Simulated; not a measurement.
# Ge: a failed or faulty run and its cure

System: Ge (2 atoms in the cell).
Method of the first run: DFT, PBE, plane waves, PAW.

The structure was made by swapping elements on the sites of another compound; it need not be a known phase. Text and figures count atoms from 1; the logs count them from 0 in places.

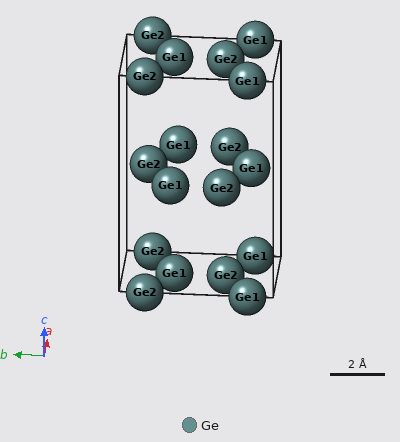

**Figure 1.** The input geometry (spheres-only view of the cell 4 times as large as that of the calculation, set on its symmetry axes, seen at an oblique angle; atoms are numbered from 1 in the order of the input).

**The input, the first run**
```yaml
crystal:
  lattice:
    - [0.0, 2.8945971335, 4.5562346981]
    - [1.6711637423, 0.0, 4.5562346981]
    - [1.6711637423, 2.8945971335, 0.0]
  atoms:
    - { symbol: Ge, position: [0.16667, 0.83333, 0.16667] }
    - { symbol: Ge, position: [0.83333, 0.16667, 0.83333] }
basis:
  ecutwfc: 420
kpoints:
  mp_grid: { grid: [12, 12, 12] }
hamiltonian:
  xc: pbe
scf:
  occupations: { method: gaussian, width: 0.01 }
  convergence: { dr2_threshold: 0.0 }
  max_iter: 50
output:
  forces: true
  eigenvalues: true
  stress: true
```

Command:
```bash
dft run input.yaml --threads 1 --pin off --max-ram 1331MiB --backend cpu --events-out ev --progress --plain --runs-dir out
```

Hardware: 1 CPU thread, shared host.

**Output (the first run)**
```
Error: invalid value for `scf.convergence.dr2_threshold`: must be finite and > 0; got 0 eV
```

What should be changed in this input?

Answer. The input was spoiled on purpose: a threshold that can't be met (`scf.convergence.dr2_threshold`). The program refused the input: “invalid value for `scf.convergence.dr2_threshold`: must be finite and > 0; got 0 eV”

A run of the same system that converges differs from this input as follows (lines with − go, lines with + come):
```diff
-  convergence: { dr2_threshold: 0.0 }
-  max_iter: 50
```

**Output, shortened to warnings, some set-up lines, iterations and results (the second run)**
```
Basis set: ecut = 420 eV, 855 PW (Γ), exchange–correlation on 80×72×48 points (8 copies of the dense FFT grid, shifted against one another)
Symmetry: 8 space group operations
k-points: 280 of 1728
Initial density: superposition of atomic densities (neutral atoms: chi_scale 0, normalization atom), corrected by the library's trained network
[...]
SCF iter   1: F=—  HF=-8583.486457 eV  |F-HF|=—  |Δ(HF+E_count)|=         —  Δρ=3.53e-3  dr2=5.59e-3  ethr=1.77e-3  ⟨swp⟩=6.4  Hψ=25500  notcnv=0
SCF iter   2: F=—  HF=-8583.485994 eV  |F-HF|=—  |Δ(HF+E_count)|=   4.63e-4  Δρ=1.61e-3  dr2=7.35e-4  ethr=2.00e-5  ⟨swp⟩=2.7  Hψ=10912  notcnv=0
SCF iter   3: F=—  HF=-8583.486259 eV  |F-HF|=—  |Δ(HF+E_count)|=   2.65e-4  Δρ=3.20e-4  dr2=2.79e-5  ethr=2.62e-6  ⟨swp⟩=2.0  Hψ=10090  notcnv=0
SCF iter   4: F=—  HF=-8583.486265 eV  |F-HF|=—  |Δ(HF+E_count)|=   6.00e-6  Δρ=1.10e-4  dr2=4.45e-6  ethr=9.98e-8  ⟨swp⟩=2.0  Hψ=9151  notcnv=0
SCF iter   5: F=—  HF=-8583.486271 eV  |F-HF|=—  |Δ(HF+E_count)|=   6.29e-6  Δρ=2.21e-5  dr2=1.30e-7  ethr=1.59e-8  ⟨swp⟩=2.0  Hψ=6161  notcnv=0
SCF iter   6: F=-8583.486271 eV  HF=-8583.486271 eV  |F-HF|=2.65e-9  |Δ(HF+E_count)|=   2.74e-7  Δρ=2.38e-6  dr2=1.73e-9  ethr=3.57e-10  ⟨swp⟩=5.4  Hψ=21676  notcnv=0
SCF 1 converged in 6 iterations: F = -8583.486271 eV  dr2 = 1.73e-9
SCF converged after 6 iterations
Free energy (F): -8583.486271 eV
Harris-Foulkes:  -8583.486271 eV  (|F-HF|=2.65e-9)
Internal energy: -8583.486255 eV  (E = F + TS)
E sigma→0 (E₀):  -8583.486263 eV
Entropy (-TS):   -0.000016 eV (-0.008 meV/atom)
Fermi energy:    8.546763 eV
--- Per-component energies (eV) ---
  E_band       = -319.829346
  E_kinetic    = 240.835148
  E_local      = -6146.949014  (includes V_loc(G=0)·N_el)
  E_nonlocal   = 844.408728
  E_hartree    = 2753.296259
  E_xc         = -159.641208
  E_vxc        = -140.133041  (∫ρ·V_xc dr)
  E_paw        = -4038.998575  (= ΣΔE_a)
  E_vpaw       = -624.585281  (= ΣTr[D̂ρ^β])
  E_aug_tail   = 0.000651  (compensation charges beyond the density's cutoff)
  E_ewald      = -2076.438244
  E_smearing   = -0.000016  (= −TS)
  E_closure    = -0.000000  (closes the sum)
  Σ components = -8583.486271   (vs F -8583.486271, Δ=0.00e0)
--- Forces (eV/Å), atoms counted from 1 ---
  atom   1  Ge     0.00000000     0.00957942     0.00000000
  atom   2  Ge     0.00000000    -0.00957942     0.00000000
  max |Σ_I F_I| component: 0.00e0 eV/Å
--- Stress (GPa, compression-positive) ---
      119.158510       0.000000       0.000000
        0.000000     119.070314       0.000000
        0.000000       0.000000      -0.050998
  P = ⅓ Tr σ = 79.3926 GPa (793.926 kbar)
```

**The two runs side by side**

| quantity | the first run | the second run |
| --- | --- | --- |
| outcome | refused | converged |
| free energy per atom (eV) | – | −4291.7431 |
| gap on the mesh (eV) | – | 0.01 |
| pressure (GPa) | – | 79.39 |
| volume per atom (Å³) | – | 22.04 |
| largest force (eV/Å) | – | 0.010 |
| SCF iterations | – | 6 |
| irreducible k-points | – | 280 |
| plane waves at Γ | – | 855 |
